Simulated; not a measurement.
Input of the run:

```
crystal:
  lattice:
    - [1.9595499654, 1.1313467, 6.90267]
    - [-1.9595499654, 1.1313467, 6.90267]
    - [0.0, -2.2626934, 6.90267]
  atoms:
    - { symbol: Na, position: [0.0, 0.0, 0.0] }
    - { symbol: Sc, position: [0.5, 0.5, 0.5] }
    - { symbol: Se, position: [0.23958, 0.23958, 0.23958] }
    - { symbol: Se, position: [0.76042, 0.76042, 0.76042] }
kpoints:
  mp_grid: { grid: [9, 9, 9] }
  band_path:
    path:
      - [0.0, 0.0, 0.0]
      - [0.5, 0.5, 0.5]
      - [0.8154245556, 0.1845754444, 0.5]
      - [0.5, -0.1845754444, 0.1845754444]
      - [0.5, 0.0, 0.0]
      - [0.0, 0.0, 0.0]
      - [0.3422877222, -0.3422877222, 0.0]
      - [0.6577122778, 0.0, 0.3422877222]
      - [0.5, 0.0, 0.5]
    npoints: 8
scf:
  occupations: { method: fermi_dirac, width: 0.02 }
hamiltonian:
  xc: pbe
  pseudopotentials: { kind: all_electron, datasets: crystal }
output:
  forces: true
  stress: true
  eigenvalues: true
  efg: { contact_densities: true }
```

What does the calculation give for the electronic structure? The path is Γ–T–H2–H0–L–Γ–S0–S2–F.

A semiconductor. The gap along this path is 1.27 eV and indirect, from the valence-band top at Γ to the conduction-band bottom at F; the smallest direct gap is 1.93 eV, at Γ. Two bands meet at the valence-band top at Γ: it is doubly degenerate (spin aside). The top valence band spans 1.8 eV and the lowest conduction band 1.0 eV. The direct gaps are 3.85 eV at S2, 3.85 eV at S0 and 2.53 eV at F.

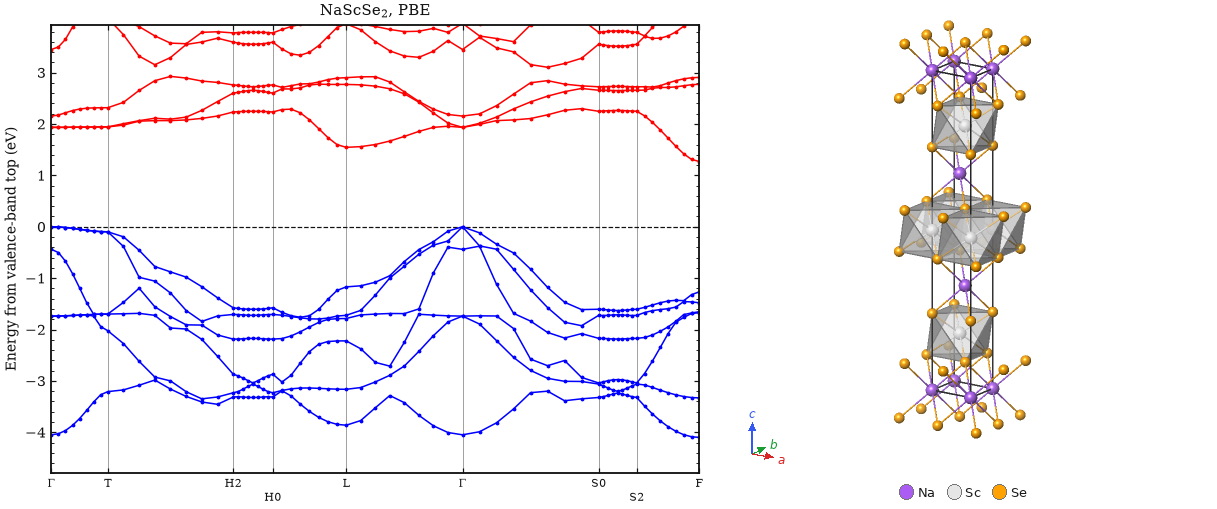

Band structure, beside the structure. Energies are counted from the top of the valence band. The path runs straight from each named point to the next.

Time and hardware: the calculation behind this (4 atoms in its input) needed 56 s of wall time on one thread (processor not recorded). The program was a development build.
